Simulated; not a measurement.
System: CdI2-type PtS2, space group P-3m1, 3 atoms in the cell, relaxed with r2SCAN+rVV10.

```
Pt S
1.0
     3.55262    0.00000    0.00000
    -1.77631    3.07666    0.00000
     0.00000    0.00000    5.12283
Pt S
1 2
Direct
  0.00000 0.00000 0.00000
  0.33333 0.66667 0.23925
  0.66667 0.33333 0.76075
```

Level of theory: PBE, built-in PAW set, no spin polarisation, no spin-orbit coupling, 12×12×6 k mesh, 420 eV cutoff, Fermi-Dirac smearing of 0.02 eV.

What does the calculation give for the electronic structure? The path is Γ–M–K–Γ–A–L–H–A|L–M|H–K.

A semiconductor. The gap along this path is 0.81 eV and indirect, from the valence-band top at Γ to the conduction-band bottom between K and Γ; the smallest direct gap is 1.34 eV, between H and A. Points of the k mesh off the path narrow it to 0.71 eV. At K the lowest conduction band lies only 0.04 eV higher. The top valence level at Γ is a single band, not degenerate (spin aside). The top valence band spans 2.4 eV and the lowest conduction band 1.9 eV. The direct gaps are 3.95 eV at M, 2.15 eV at Γ and 3.73 eV at A.

Spin-orbit coupling is left out, which matters for Pt. LDA, GGA and most meta-GGA functionals understate gaps. The cell is at 4 GPa in this functional.

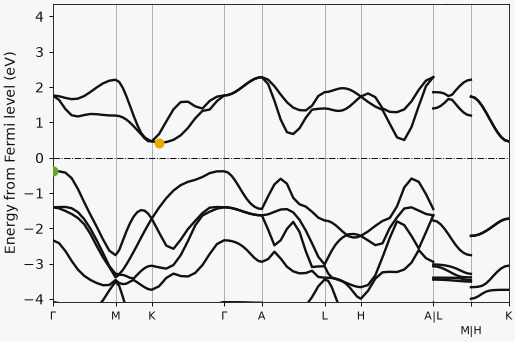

Band structure. Energies are counted from the Fermi level.

Cost: the PBE band structure behind this (3 atoms in its input) took 4.8 s of wall time on 2 threads of Arm Neoverse V1. Launch command: `dft run input.yaml --threads 2 --pin off --max-ram 2211MiB --backend cpu --events-out ev --progress --plain --runs-dir out`. The host was shared with other jobs. The program was a development build.
